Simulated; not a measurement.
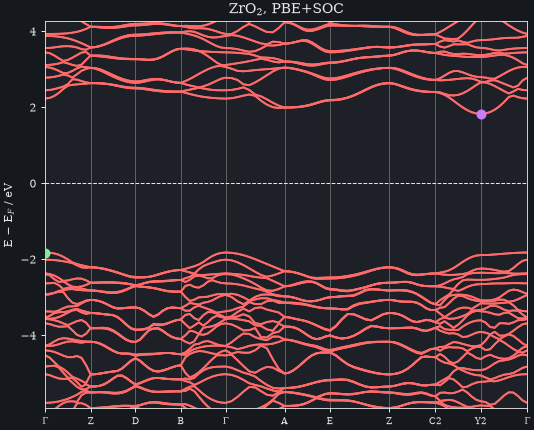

Band structure of ZrO2, space group P2_1/c (No. 14), 12 atoms in the cell. Level of theory: DFT PBE, spin-orbit coupling, plane waves, PAW, 6×6×6 k mesh, Gaussian smearing of 0.02 eV. Energies are counted from the Fermi level. The path runs straight from each named point to the next.

The bands leave a gap. The gap along this path is 3.65 eV and indirect, from the valence-band top at Γ to the conduction-band bottom at Y2; the smallest direct gap is 3.71 eV, at Y2. The top valence band spans 0.7 eV and the lowest conduction band 0.8 eV. The direct gaps are 4.30 eV at A, 3.71 eV at Y2 and 4.77 eV at C2.

Run time: the PBE single point with spin-orbit coupling behind this needed 5.7 min (wall time) on 4 threads of Intel Xeon at 2.5 GHz (Skylake/Cascade Lake). Shared host; development build.
